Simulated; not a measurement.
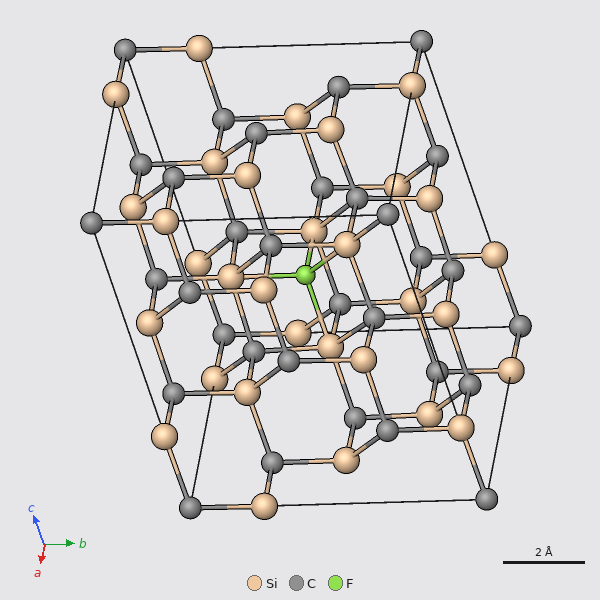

An orthographic ball-and-stick view of the structure, from a general direction. One supercell is outlined, and atoms on its boundary appear in each equivalent place. The host is SiC, in a cell of 32 sites, and the cell carries a charge of -1.

**Name the defect and give its surroundings.**

An interstitial fluorine atom. It is bonded to four Si in a tetrahedral arrangement at about 1.9 Å.

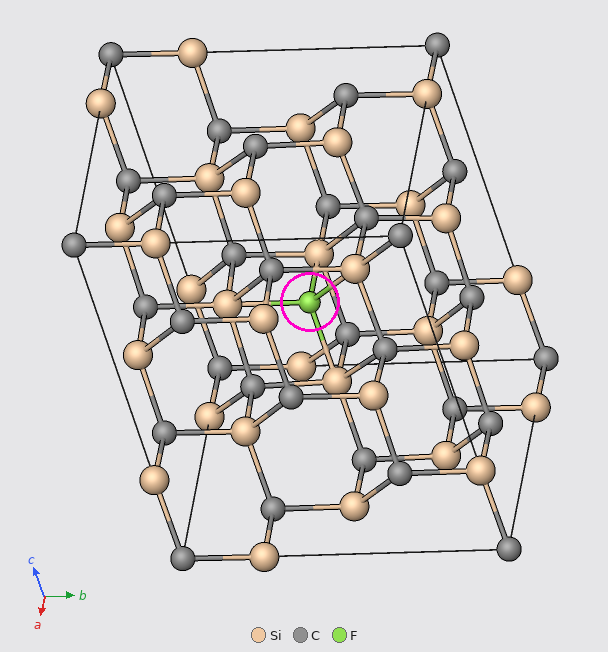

The same cell with a ring at the defect's site.

The atoms were relaxed in the host's cell with the program, DFT PBE, scalar-relativistic, plane waves, PAW.

Cost: the PBE relaxation behind this (33 atoms in its input) took 13 s on 4 threads of Arm Neoverse V1, with a peak memory of 0.67 GiB. The machine was shared, and the program was a development build.
